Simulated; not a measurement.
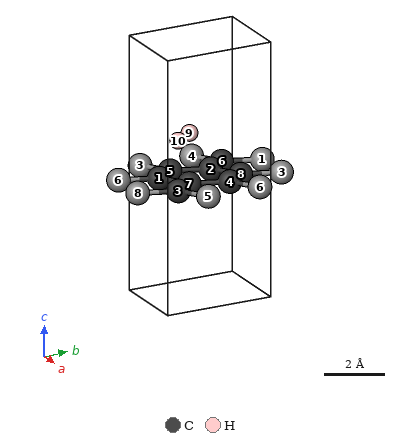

*The structure as given in the input (ball-and-stick view of the cell of the calculation, with the vacuum cut short, seen slightly off an axis; neighbours outside the cell are drawn fainter; atoms are numbered from 1 in the order of the input). An atom can appear more than once, as a periodic image.*

**Run report: C$_{4}$H, single-point calculation**

The run: single-point calculation of C$_{4}$H (slab, 10 atoms in the cell). Method and program: DFT PBE+D3(BJ), scalar-relativistic, plane waves, PAW, PAW set soft_1, no spin polarisation.

The structure derives from an entry of the Crystallography Open Database. Figures and captions count atoms from 1; the log counts them from 0 in places.

**Input file**
```yaml
crystal:
  lattice:
    - [4.9313048818, 0.0, 0.0]
    - [-2.4656524409, 4.2706353015, 0.0]
    - [0.0, 0.0, 18.0000331943]
  atoms:
    - { symbol: C, position: [0.3333333333, 0.1666666667, 0.2222236565] }
    - { symbol: C, position: [0.3333333333, 0.6666666667, 0.2222236565] }
    - { symbol: C, position: [0.8333333333, 0.1666666667, 0.2222236565] }
    - { symbol: C, position: [0.8333333333, 0.6666666667, 0.2222236565] }
    - { symbol: C, position: [0.1666666667, 0.3333333333, 0.2222218124] }
    - { symbol: C, position: [0.1666666667, 0.8333333333, 0.2222218124] }
    - { symbol: C, position: [0.6666666667, 0.3333333333, 0.2222218124] }
    - { symbol: C, position: [0.6666666667, 0.8333333333, 0.2222218124] }
    - { symbol: H, position: [0.6624837469, 0.3375162531, 0.3183345904] }
    - { symbol: H, position: [0.8375162531, 0.1624837469, 0.3183345904] }
basis:
  ecutwfc: 420
kpoints:
  mp_grid: { grid: [6, 6, 1] }
hamiltonian:
  xc: pbe
  pseudopotentials: { kind: paw, paw: { folder: soft_1 } }
  dispersion: d3bj
scf:
  occupations: { method: gaussian, width: 0.1 }
output:
  forces: true
  eigenvalues: true
  write_density: true
  write_potential: true
  elf: true
  volumetric_format: npy
efield:
  axis: 3
  dipole_correction: true
  ramp_width: 0.04
```

Run on 1 thread of Arm Neoverse V2, 24 GiB of memory available, shared host.

Run as:
```bash
dft run input.yaml --threads 1 --pin off --max-ram 3072MiB --backend cpu --events-out ev --progress --plain --runs-dir out
```

**Log**
```
Warning: the atoms were moved onto the symmetric positions of the space group found under crystal.symmetry.tolerance 1.0e-5 (fractional; no operation is sought that the atoms, as they stand in a round, miss by more than twice it, and no atom is moved by as much as it), and the run uses the moved positions. Before a round's move an operation carried an atom to 3.32e-5 Å from where it should land, the largest such distance. Atom 0 (counting from 0) moved farthest, by 1.66e-5 Å; the longest move in fractions of the cell, of whichever atom, is 0.09 of the tolerance, in 1 round. To run the atoms as typed, lower crystal.symmetry.tolerance until the operations that they miss are no longer found, or set crystal.symmetry.detect: false (a key that needs symmetry detection or time reversal refuses this as the deck is read). The positions used, in the order of the run's atom list: position: [0.3333333333, 0.1666666667, 0.22222273445000001]; position: [0.3333333333, 0.6666666667, 0.22222273445000001]; position: [0.8333333333, 0.1666666667, 0.22222273445000001]; position: [0.8333333333, 0.6666666667, 0.22222273445000001]; position: [0.1666666667, 0.3333333333, 0.22222273445000001]; position: [0.1666666667, 0.8333333333, 0.22222273445000001]; position: [0.6666666667, 0.3333333333, 0.22222273445000001]; position: [0.6666666667, 0.8333333333, 0.22222273445000001]; position: [0.6624837469, 0.3375162531, 0.3183345904]; position: [0.8375162531, 0.1624837469, 0.3183345904]; The lattice was moved too: crystal.lattice keeps the space group found at crystal.symmetry.tolerance 1.0e-5 only nearly: the operation that it misses by the most changes a squared length by the fraction 2.23e-11. The run uses the lattice that is a stretch of the typed one, with no rotation, onto the one that keeps every operation to a double's rounding (on a very oblique basis the stretch itself rounds by more); the deck's lattice vector that moved farthest moved by 2.75e-11 Å. To run the lattice as typed, set crystal.symmetry.detect: false, as for the atoms. crystal.lattice made exact, in Å and degrees: [[4.931304881823808, 1.3745272045354223e-11, 0.0], [-2.4656524409, 4.270635301472509, 0.0], [0.0, 0.0, 18.0000331943]]. Pasted over the deck's crystal.lattice, beside positions in fractional coordinates, it runs the same cell (given as lengths and angles, that cell in the form's own orientation, a rigid turn of the misfit's size from the one run here, for which a checkpoint.post_process_only pass over this run's state can be refused: where this run relaxes nothing, give such a pass this deck's own crystal.lattice, as typed; behind a relaxation, as crystal.lattice, the state's own cell, identity.cell in its checkpoint.json), and a matrix so pasted ends this notice, except on a very skew basis of the lattice, where the rounding of the pasted numbers themselves can read as a misfit: the cell is then moved again, and that move is told again. The lattice as run is in this notice's lattice.as_run_ang field (Run.prep()["deck_notices"] in Python, the deck_notice line of an events file, deck_notices of dft run --dry-run=json, or deck_notices in record.json in the deck's checkpoint.write directory).
Engine: dft, aarch64-unknown-linux-gnu
Pseudopotentials: kind: paw
Pseudopotential: C, paw, valence charge 4, recommended cutoff 420 eV (normal), [file]
Pseudopotential: H, paw, valence charge 1, recommended cutoff 420 eV (normal), [file]
Functional definition: PBE
  parameter kappa = 0.804
  parameter beta = 0.06672455060314922
  exchange = pbe_x(kappa = kappa, mu = beta*pi^2/3)
  correlation = pbe_c(beta = beta)
Crystal: 10 atoms, lattice volume = 379.077 Å³
Basis set: ecut = 420 eV, 7375 PW (Γ), exchange–correlation on 72×72×250 points (8 copies of the dense FFT grid, shifted against one another)
Bands: 27, of which v1, the nominal top of the filled ones, is band 17 counted from 1 (16 counted from 0)
Symmetry: 4 space group operations
Space group: Cmm2 (ITA 35), of the structure as read, at distance tolerance 7.2e-5 Å
k-points: 13 of 36
Non-local potential: C, projectors of the file, l = 0: 2, l = 1: 2, l = 2: 1
Non-local potential: H, projectors of the file, l = 0: 2, l = 1: 1
PAW form: soft (Blöchl's): semilocal exchange-correlation on the pseudo side does not see the compensation charge
PAW one-centre angular grid: C, 110 points (default); XC on 64 Gauss nodes
PAW one-centre angular grid: H, 110 points (default); XC on 64 Gauss nodes
Initial wavefunctions: pseudopotential atomic-orbital guess
Functional: x = pbe(κ = 0.804, μ = 0.2195149727645171), c = pbe(β = 0.06672455060314922)
SCF iter   1: F=—  HF=-2040.401676 eV  |F-HF|=—  |Δ(HF+E_count)|=         —  Δρ=5.59e-2  dr2=1.20e1  ethr=3.10e-3  p=-0.000 e·Å  D=-2.13e-6 V/Å  ΔV_dip=0.00 eV  dr2_dipole=4.41e-2  V_vac-E_F(+/−)=7.43/7.43 eV  ⟨swp⟩=9.2  Hψ=2165  notcnv=0  defer=18
efield: sawtooth ramp at fractional position 0.7503 (placed from the atoms, in the widest stretch of the axis that holds none; the zero of the levels goes with the place), width 0.0400; the density the first Hamiltonian is built on has a dipole p = -0.000 e·Å; the dipole correction subtracts the counter field D = -2.13e-6 V/Å, which shifts the + side's vacuum level by +0.00 eV against the − side's; the planar-averaged density in the ramp window peaks in size at 1.5e-6 e/Å³
preconditioner: auto → LDOS  [insulator: Δε(μ)=0.148 eV  Ē_g=15.574 eV  σ=0.100 eV  W_gap=0.66  n_scr=52 (ndim 8)  ℏωp=11.1 eV  f_vac=0.714  D(μ)=1.80/eV (n_scr^D=4)  ε∞_Penn≈1.5  β→1.0]
SCF iter   2: F=—  HF=-2036.271945 eV  |F-HF|=—  |Δ(HF+E_count)|=    4.13e0  Δρ=1.79e-2  dr2=1.28e0  ethr=3.10e-3  p=-0.285 e·Å  D=-1.36e-1 V/Å  ΔV_dip=2.45 eV  dr2_dipole=1.18e-2  V_vac-E_F(+/−)=5.98/3.53 eV  ⟨swp⟩=4.7  Hψ=1048  notcnv=0  defer=45
preconditioner: auto → Resta (q_TF=auto, 1.825 Å⁻¹)  ε∞=1.7  [insulator: Δε(μ)=0.592 eV  Ē_g=13.655 eV  σ=0.100 eV  W_gap=1.00  n_scr=52 (ndim 8)  ℏωp=11.1 eV  f_vac=0.731  D(μ)=0.00/eV (n_scr^D=0)  ε∞_Penn≈1.7  vacuum switching on, ρ_ref=1.4e-2 e/Å³  β→0.5]
SCF iter   3: F=—  HF=-2036.035937 eV  |F-HF|=—  |Δ(HF+E_count)|=   2.36e-1  Δρ=6.79e-3  dr2=2.57e-1  ethr=3.10e-3  p=-0.121 e·Å  D=-5.79e-2 V/Å  ΔV_dip=1.04 eV  dr2_dipole=7.39e-3  V_vac-E_F(+/−)=5.52/4.48 eV  ⟨swp⟩=2.9  Hψ=775  notcnv=0  defer=50
SCF iter   4: F=—  HF=-2035.976017 eV  |F-HF|=—  |Δ(HF+E_count)|=   5.99e-2  Δρ=2.31e-3  dr2=9.59e-3  ethr=7.54e-4  p=-0.170 e·Å  D=-8.10e-2 V/Å  ΔV_dip=1.46 eV  dr2_dipole=2.26e-5  V_vac-E_F(+/−)=5.73/4.27 eV  ⟨swp⟩=2.2  Hψ=558  notcnv=0  defer=50
SCF iter   5: F=—  HF=-2035.986106 eV  |F-HF|=—  |Δ(HF+E_count)|=   1.01e-2  Δρ=4.22e-4  dr2=1.85e-3  ethr=2.82e-5  p=-0.179 e·Å  D=-8.56e-2 V/Å  ΔV_dip=1.54 eV  dr2_dipole=2.16e-4  V_vac-E_F(+/−)=5.70/4.16 eV  ⟨swp⟩=2.5  Hψ=579  notcnv=0  defer=50
SCF iter   6: F=—  HF=-2035.985740 eV  |F-HF|=—  |Δ(HF+E_count)|=   3.65e-4  Δρ=1.64e-4  dr2=1.33e-4  ethr=5.46e-6  p=-0.172 e·Å  D=-8.21e-2 V/Å  ΔV_dip=1.48 eV  dr2_dipole=2.28e-6  V_vac-E_F(+/−)=5.67/4.19 eV  ⟨swp⟩=2.6  Hψ=514  notcnv=0  defer=50
SCF iter   7: F=—  HF=-2035.985723 eV  |F-HF|=—  |Δ(HF+E_count)|=   1.75e-5  Δρ=6.54e-5  dr2=1.96e-5  ethr=3.90e-7  p=-0.173 e·Å  D=-8.26e-2 V/Å  ΔV_dip=1.49 eV  dr2_dipole=1.58e-6  V_vac-E_F(+/−)=5.67/4.19 eV  ⟨swp⟩=2.0  Hψ=535  notcnv=0  defer=50
SCF iter   8: F=—  HF=-2035.985625 eV  |F-HF|=—  |Δ(HF+E_count)|=   9.72e-5  Δρ=1.37e-5  dr2=1.79e-6  ethr=5.76e-8  p=-0.172 e·Å  D=-8.23e-2 V/Å  ΔV_dip=1.48 eV  dr2_dipole=3.16e-7  V_vac-E_F(+/−)=5.67/4.19 eV  ⟨swp⟩=2.2  Hψ=490  notcnv=0  defer=50
SCF iter   9: F=—  HF=-2035.985626 eV  |F-HF|=—  |Δ(HF+E_count)|=   3.22e-7  Δρ=9.31e-6  dr2=5.08e-7  ethr=5.25e-9  p=-0.173 e·Å  D=-8.24e-2 V/Å  ΔV_dip=1.48 eV  dr2_dipole=1.03e-8  V_vac-E_F(+/−)=5.67/4.19 eV  ⟨swp⟩=2.1  Hψ=473  notcnv=0  defer=50
SCF iter  10: F=-2035.985626 eV  HF=-2035.985626 eV  |F-HF|=3.65e-8  |Δ(HF+E_count)|=   9.06e-8  Δρ=1.64e-6  dr2=9.95e-9  ethr=2.94e-10  p=-0.173 e·Å  D=-8.24e-2 V/Å  ΔV_dip=1.48 eV  dr2_dipole=5.50e-10  V_vac-E_F(+/−)=5.67/4.19 eV  ⟨swp⟩=23.7  Hψ=3707  notcnv=0
SCF 1 converged in 10 iterations: F = -2035.985626 eV  dr2 = 9.95e-9
  greatest PAW one-centre occupation: 0.676 electrons in one spin orbital (limit 2), on the C atom at site 6 (counted from 0), in its partial waves of l = 0
```

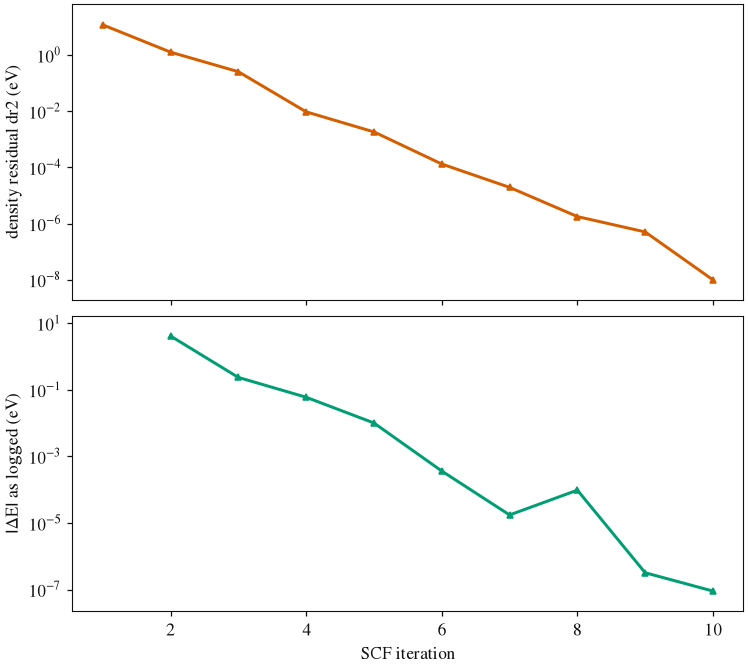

*Convergence of the self-consistent field: density residual dr2 and size of the energy change against the SCF iteration.*

The residual falls at every step.

```
WARN: The output density's exchange-correlation potential varies sharply where the density is thin. Do not read a vacuum level from v_tot or v_xc, or from such a field of the output density. On a cell that repeats whose density bears no net charge and no dipole along the vacuum's axis use v_es (v_loc + v_h of the components); under efield.dipole_correction with no amplitude use v_es + v_field, which holds any external_charges[].barrier, or the levels of the report's work_function block, which leave it out; under a non-zero efield.amplitude the vacuum is tilted and has no level; on a cell that repeats and bears such a dipole with no correction it is tilted too, and efield.dipole_correction with no amplitude gives each side of its ramp a level where efield: is served; in a cell that repeats whose density bears a net charge (total_charge, or a fill off its count) it is curved and has none; of a slab under crystal.periodic whose density bears no net charge use v_es, which has a level on each side, short of where the two are joined; of another it falls or rises all the way out and has none; of a slab beside external_charges read slab_vacuum_level instead, which it has where they leave it neutral. The grid or the basis barely resolves most such structure, and the values can differ between equally converged runs; as a rule a tighter scf.convergence.dr2_threshold does not remove it. Where the density itself ripples (under the LDA too) a higher basis.ecutwfc lessens it. The files hold the spikes' plane waves up to the density's cutoff. Files: v_tot_of_output_density and the like, and their columns of v_z.tsv (output.write_potential); v_xc_of_output_density and the like, and their columns of v_comp_z.tsv (output.write_potential_components). Measured: with its Gaussian average of σ = 0.25 Å subtracted twice, the exchange-correlation potential is over 0.1 eV at 221 of the grid points where the equally averaged density (valence and model cores) is under 1e-3 e/Å³, and 0.206 eV at the most among them, at an averaged density of 9.5e-4 e/Å³. The input density's (outcome.potential() and, of a run that writes arrays, v_tot and v_xc) is over 0.1 eV, so measured, at 207 points of its own thin density, 0.207 eV at the most. See output.write_potential in the manual, Limitations
SCF converged after 10 iterations
Free energy (F): -2035.985626 eV
Harris-Foulkes:  -2035.985626 eV  (|F-HF|=3.65e-8)
Internal energy: -2035.985525 eV  (E = F + TS)
E sigma→0 (E₀):  -2035.985576 eV
Entropy (-TS):   -0.000100 eV (-0.010 meV/atom)
Fermi energy:    -2.583335 eV
Dipole field:    D = -0.082452 V/Å  (p = -0.172731 e·Å, saw-weighted, corrected)
Work function:   Φ+ = 5.6726 eV   Φ− = 4.1886 eV
Levels:          The Fermi level and band energies are counted from a zero that moves with the ramp; work functions are not
--- Per-component energies (eV) ---
  E_band       = -397.349451
  E_kinetic    = 731.273401
  E_local      = -12465.884353  (includes V_loc(G=0)·N_el)
  E_nonlocal   = 188.868709
  E_hartree    = 5848.499700
  E_xc         = -391.247926
  E_vxc        = -482.762646  (∫ρ·V_xc dr)
  E_paw        = -801.573808  (= ΣΔE_a)
  E_vpaw       = -63.718747  (= ΣTr[D̂ρ^β])
  E_aug_tail   = -0.001311  (compensation charges beyond the density's cutoff)
  E_efield     = 0.007121  (sawtooth field / dipole correction)
  E_vefield    = -2.125419  (∫n·V_field dr)
  E_ewald      = 4854.977955
  E_disp       = -0.905015  (pairwise vdW)
  E_smearing   = -0.000100  (= −TS)
  E_closure    = 0.000000  (closes the sum)
  Σ components = -2035.985626   (vs F -2035.985626, Δ=0.00e0)
--- Forces (eV/Å), atoms counted from 1 ---
  atom   1  C      0.04168700     0.01720591    -0.44012245
  atom   2  C     -0.12310040     0.07107205     0.22629599
  atom   3  C      0.73957019    -0.42699105    -0.89956289
  atom   4  C      0.00594274    -0.04470496    -0.44012245
  atom   5  C     -0.04168700    -0.01720591    -0.44012245
  atom   6  C      0.12310040    -0.07107205     0.22629599
  atom   7  C     -0.73957019     0.42699105    -0.89956289
  atom   8  C     -0.00594274     0.04470496    -0.44012245
  atom   9  H      2.74170966    -1.58292681     1.55356242
  atom  10  H     -2.74170966     1.58292681     1.55356242
  max |Σ_I F_I| component: 1.01e-4 eV/Å
--- Band table (eV; the first three rows and the last of 13) ---
  k-point 0: bands = ["-22.4851", "-17.3121", "-17.2474", "-17.1778", "-16.2021", "-16.1784", "-16.1635", "-11.0629", "-9.3735", "-9.3535", "-9.3346", "-6.5113", "-5.9644", "-5.9632", "-5.8029", "-5.2501", "-3.4015", "-2.1835", "-1.2839", "-1.1638", "1.0189", "1.7748", "2.4049", "2.8120", "3.8869", "4.3905", "4.4762"]
  k-point 1: bands = ["-22.3213", "-18.5054", "-17.6357", "-17.6311", "-15.5254", "-15.5230", "-14.6813", "-10.8824", "-9.8403", "-9.8379", "-9.1905", "-6.9493", "-6.6170", "-6.3025", "-5.9058", "-5.6301", "-3.4603", "-1.7234", "-0.8999", "-0.4720", "1.2247", "1.7240", "2.6315", "3.0002", "4.1051", "4.5623", "4.6886"]
  k-point 2: bands = ["-21.8319", "-19.8980", "-18.0497", "-18.0479", "-14.3600", "-14.3556", "-12.5810", "-10.9945", "-10.9862", "-10.3539", "-8.7161", "-8.2817", "-8.0184", "-7.0962", "-6.0744", "-5.9826", "-3.3869", "-1.1889", "-0.3468", "0.7153", "1.8684", "2.2843", "3.3097", "3.4341", "4.4198", "4.7292", "4.7981"]
  k-point 12: bands = ["-21.0508", "-20.9883", "-18.2444", "-18.1468", "-13.5259", "-13.4515", "-11.9177", "-11.8632", "-10.3732", "-10.3661", "-9.6996", "-9.0244", "-7.9853", "-7.9730", "-6.5048", "-5.6420", "-2.8926", "-1.7203", "-0.1059", "0.8072", "2.9724", "3.0850", "3.9983", "4.2472", "4.3976", "4.4702", "4.6021"]
```

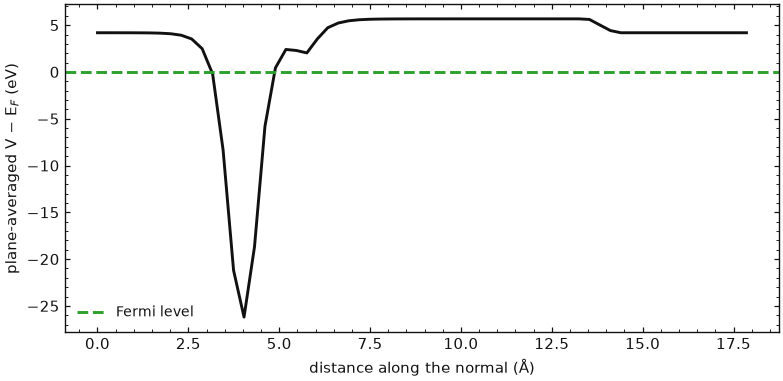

*Plane average of the electrostatic potential energy of an electron across the cell, from the Fermi level.*

The vacuum level lies 5.67 eV above the Fermi level on the upper side and 4.19 eV on the lower.

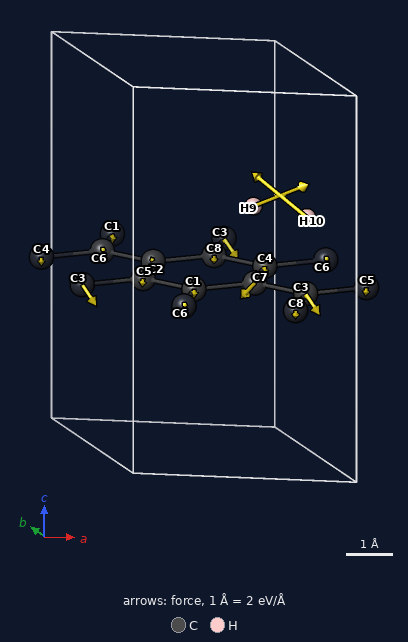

*Forces on the atoms as yellow arrows (ball-and-stick view of the cell of the calculation, with the vacuum cut short, seen slightly off an axis; neighbours outside the cell are drawn fainter; atoms are numbered from 1 in the order of the input).*

The largest act on H9, H10 (3.53 eV/Å); C3, C7 (1.24 eV/Å). The geometry is not a stationary point of this energy.

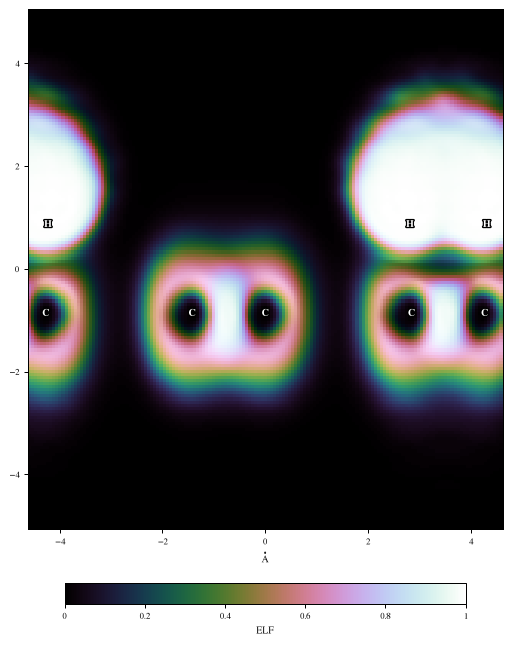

*Electron localisation function on the (110) plane of the calculation cell, a cut from vacuum to vacuum.*

Atoms in the plane: C and H. In a PAW calculation such maps are meaningful between the atoms, not at the nuclei.

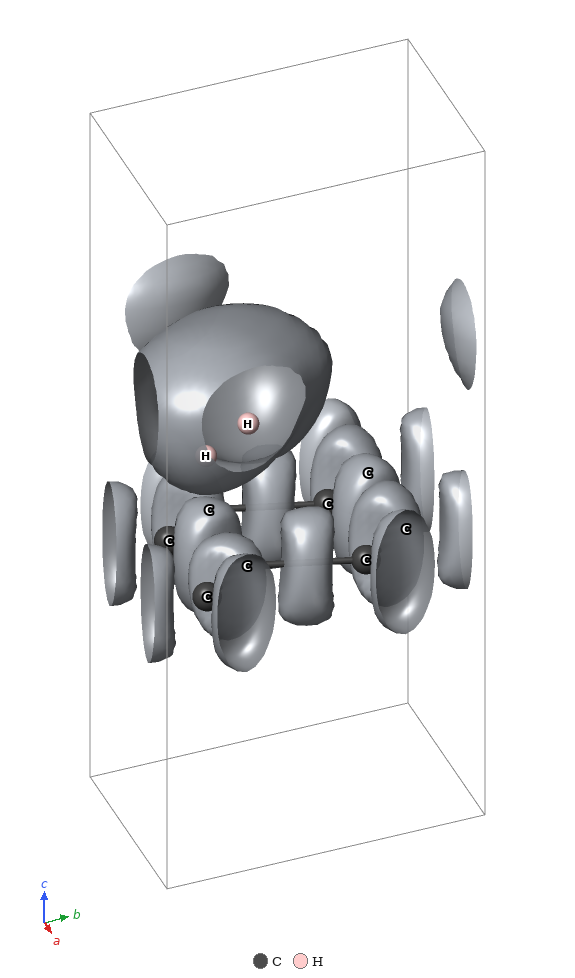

*Isosurface of the ELF at 0.75 (grey), seen slightly off an axis. Only the valence region is drawn (cores and ρ < 0.01 e/Å³ removed). Sticks mark near contacts.*

Profiles from the grid: C–C (1.42 Å): the ELF peaks at about 0.95 between the atoms (a covalent bond).

**Summary**

| quantity | value |
| --- | --- |
| outcome | converged |
| electrons treated | 34 |
| free energy | −2035.9856 eV |
| vacuum level above the Fermi level, top face | 5.67 eV |
| vacuum level above the Fermi level, bottom face | 4.19 eV |
| Fermi energy | −2.583 eV |
| gap on the k-point mesh | 0.44 eV |
| vacuum level above the Fermi level (upper face) | 5.67 eV |
| largest force (length of the vector) | 3.526 eV/Å |
| wall time | 15 s |
| peak memory | 0.47 GiB |

Warnings of the run: the structure was made exactly symmetric; the exchange-correlation potential is rough where the density is thin.
